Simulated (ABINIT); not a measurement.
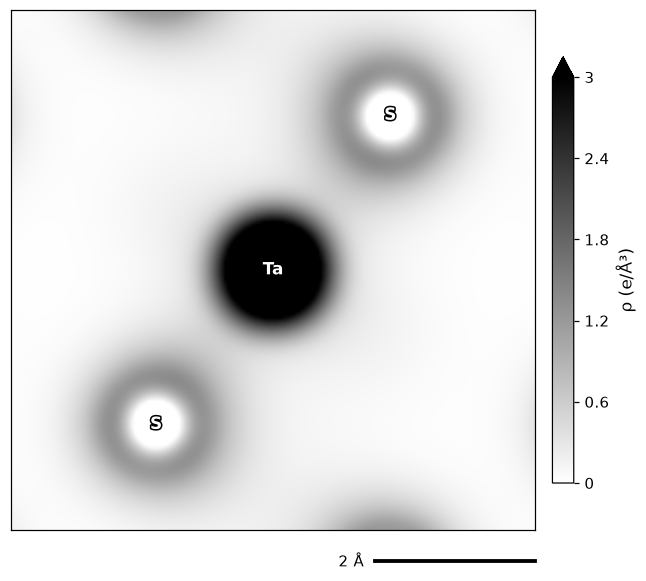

Figure 1: TaS₂. Valence pseudo-density on the (110) plane of the conventional cell.

Space group P-3m1; not relaxed (largest force 0.6 eV/Å).

Computed with ABINIT 10.8.3, ABINIT Kohn-Sham DFT of a periodic cell, LDA, JTH PAW LDA v2.0.

**Describe what can be read from this map.**

Atoms in the plane: Ta and S. Ta–S (2.43 Å): ρ is about 0.56 e/Å³ halfway. Between the atoms the lowest density in this plane is 0.02 e/Å³.

The LDA single point behind this (3 atoms in its input) took 11 s of wall time on one thread of Arm Neoverse V2. The command was `abinit run.abi > log 2>&1`. The host was shared with other jobs, which can slow a run.
